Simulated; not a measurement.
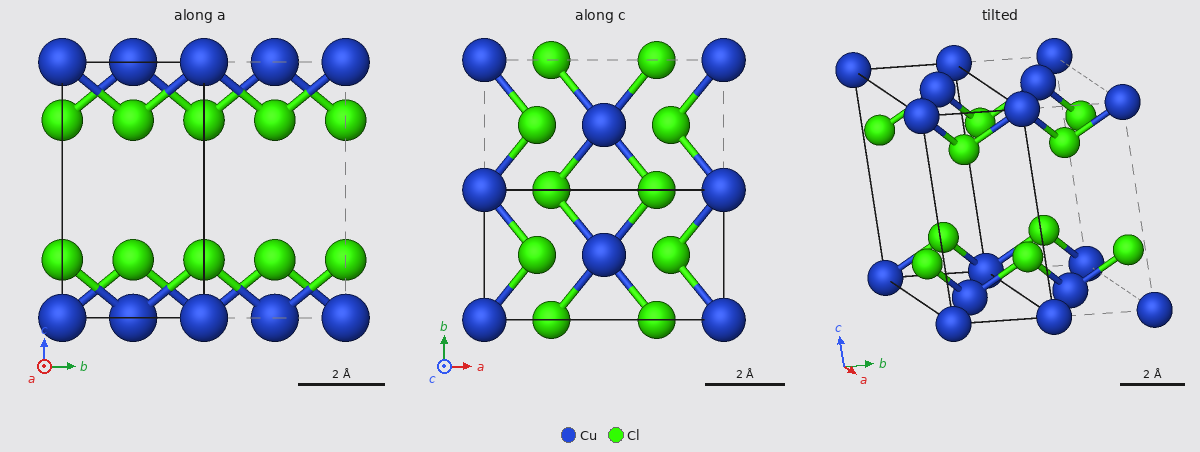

Drawn in the ball-and-stick manner and seen along the a axis, along the c axis and slightly off an axis. A 1×2×1 array of cells is drawn; the conventional unit cell has the solid edges. Cell: a = 6.945 Å, b = 3.307 Å, c = 6.804 Å, α = 90.00°, β = 118.67°, γ = 90.00°.

What is this?

- Chemical formula CuCl$_{2}$.
- It belongs to space group C2/m (No. 12) and has a base-centred monoclinic lattice.
- With Z = 2, the cell contains 2 Cu, 4 Cl.
- Each Cu has four Cl in a square planar arrangement at about 2.3 Å. Each Cl has two Cu in a bent arrangement at about 2.3 Å.
- The bonds build CuCl2 chains along [010].

It derives from a structure as deposited in the Crystallography Open Database. Earlier steps of the study may have refined or changed the cell and positions. The program was used for an electronic-structure calculation on it.

The run behind this (3 atoms in its input, 2 SCF iterations) took 44 s of wall time on one thread of Arm Neoverse V2, with a peak memory of 0.8 GiB. The host was shared, so the time is rough. The program was a development build.
